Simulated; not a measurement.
**Ba15DyS16 (cell charge +1, with a compensating background) (cell with a defect): density, localisation and related maps**

```yaml
crystal:
  lattice:
    - [6.33187, 6.33187, -6.33187]
    - [-6.33187, -6.33187, -6.33187]
    - [-6.33187, 6.33187, 6.33187]
  atoms:
    - { symbol: Dy, position: [0.25017, 0.00033, 0.74961] }
    - { symbol: Ba, position: [0.49842, 0.75211, 0.74962] }
    - { symbol: Ba, position: [0.75008, 0.50028, 0.74964] }
    - { symbol: Ba, position: [0.75016, 0.00036, 0.24965] }
    - { symbol: Ba, position: [0.00183, 0.00035, 0.99791] }
    - { symbol: Ba, position: [0.25015, 0.75219, 0.99777] }
    - { symbol: Ba, position: [0.49832, 0.49671, 0.99781] }
    - { symbol: Ba, position: [0.74684, 0.24866, 0.99796] }
    - { symbol: Ba, position: [0.00189, 0.24858, 0.74964] }
    - { symbol: Ba, position: [0.49849, 0.00034, 0.50133] }
    - { symbol: Ba, position: [0.75349, 0.75203, 0.50132] }
    - { symbol: Ba, position: [0.00191, 0.75212, 0.25315] }
    - { symbol: Ba, position: [0.25015, 0.50036, 0.24963] }
    - { symbol: Ba, position: [0.49838, 0.24858, 0.24609] }
    - { symbol: Ba, position: [0.00197, 0.50399, 0.50146] }
    - { symbol: Ba, position: [0.25015, 0.24850, 0.50147] }
    - { symbol: S, position: [0.24996, 0.22549, 0.97480] }
    - { symbol: S, position: [0.47555, 0.00038, 0.97481] }
    - { symbol: S, position: [0.75014, 0.75029, 0.99968] }
    - { symbol: S, position: [0.75018, 0.25039, 0.49960] }
    - { symbol: S, position: [0.00023, 0.25040, 0.24975] }
    - { symbol: S, position: [0.25016, 0.00035, 0.24963] }
    - { symbol: S, position: [0.50010, 0.75030, 0.24951] }
    - { symbol: S, position: [0.75017, 0.50035, 0.24963] }
    - { symbol: S, position: [0.00023, 0.50044, 0.99966] }
    - { symbol: S, position: [0.47560, 0.22556, 0.74964] }
    - { symbol: S, position: [0.75016, 0.00035, 0.74963] }
    - { symbol: S, position: [0.02476, 0.00031, 0.52445] }
    - { symbol: S, position: [0.25037, 0.77518, 0.52445] }
    - { symbol: S, position: [0.50008, 0.50024, 0.49959] }
    - { symbol: S, position: [0.02479, 0.77520, 0.74962] }
    - { symbol: S, position: [0.25016, 0.50035, 0.74963] }
```

The SCF solution may not be the lowest one; Hubbard U of 6 eV on Dy f only; spin-polarised.

These are results of an electronic-structure code, DFT PBEsol+U, scalar-relativistic, plane waves, PAW, not measurements.

In a PAW calculation such maps are meaningful between the atoms, not at the nuclei.

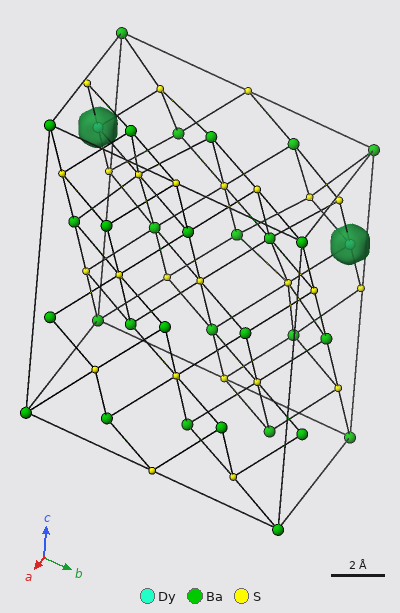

Figure 1. Isosurfaces of the magnetisation density (up minus down) at +0.3 (green) and −0.3 e/Å³ (red), seen slightly off an axis. Sticks mark near contacts.

**Which atoms carry the moments, and with what signs?**

The largest spin moments sit on Dy: +5.0 μB in one cell of 32 atoms: a single local moment. The cell of the calculation (32 atoms) carries 5.0 μB of net spin moment. Only one sign reaches the isovalue.

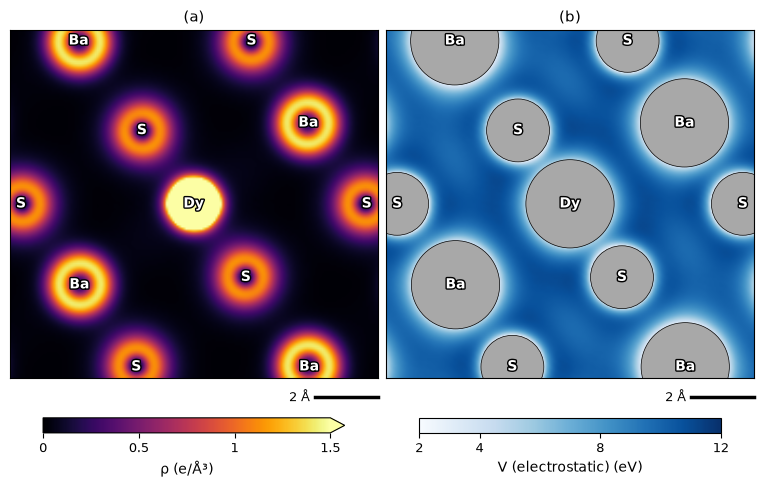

Figure 2. (a) valence pseudo-density; (b) electrostatic potential energy of an electron on the (011̄) plane of the calculation cell. Grey discs cover the atomic cores in the potential map.

**What do the fields say about this system?**

The section cuts through Dy, Ba and S sites. Dy–S (2.85 Å): the density is about 0.26 e/Å³ at the midpoint. Ba–S (3.17 Å): ρ at the midpoint is about 0.16 e/Å³. Ba–S (3.48 Å): ρ is about 0.09 e/Å³ halfway. Between the atoms the lowest density in this plane is 0.01 e/Å³. Outside the cores the potential energy rises away from the atoms and is highest about 1.7 Å from the nearest atoms; its zero is arbitrary.

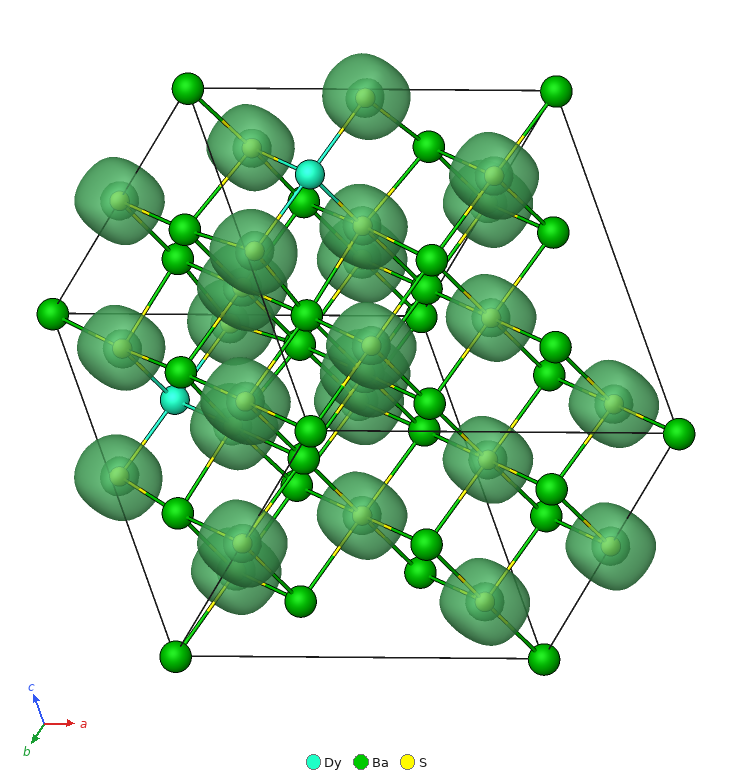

Figure 3. Isosurface of the ELF at 0.75 (green), seen at an oblique angle. Only the valence region is drawn (cores and ρ < 0.01 e/Å³ removed). Sticks mark near contacts.

**Describe the localisation domains.**

At this value the surface marks out 16 regions wrapped around S (the valence shell of each), counted in one cell of 32 atoms. Any copies at cell faces, edges or corners count once.


Dy–S (2.85 Å): the ELF peaks at about 0.85 in the valence shell of S, 0.9 Å from its nucleus, and drops to about 0.15 between the two atoms: no localised pair shows between them. Ba–S (3.16 Å): the ELF peaks at about 0.85 in the valence shell of S, 0.8 Å from its nucleus, and drops to about 0.15 between the two atoms (a closed-shell, largely ionic contact).

Timing: the PBEsol+U relaxation behind this (32 atoms in its input) needed 4.7 min of wall time on 8 threads of Arm Neoverse V1, with a peak memory of 5.8 GiB. Command: `dft run input.yaml --threads 8 --pin off --max-ram 14336MiB --backend cpu --events-out ev --progress --plain --runs-dir out`. The host was shared, so the time is rough. The program was a development build.
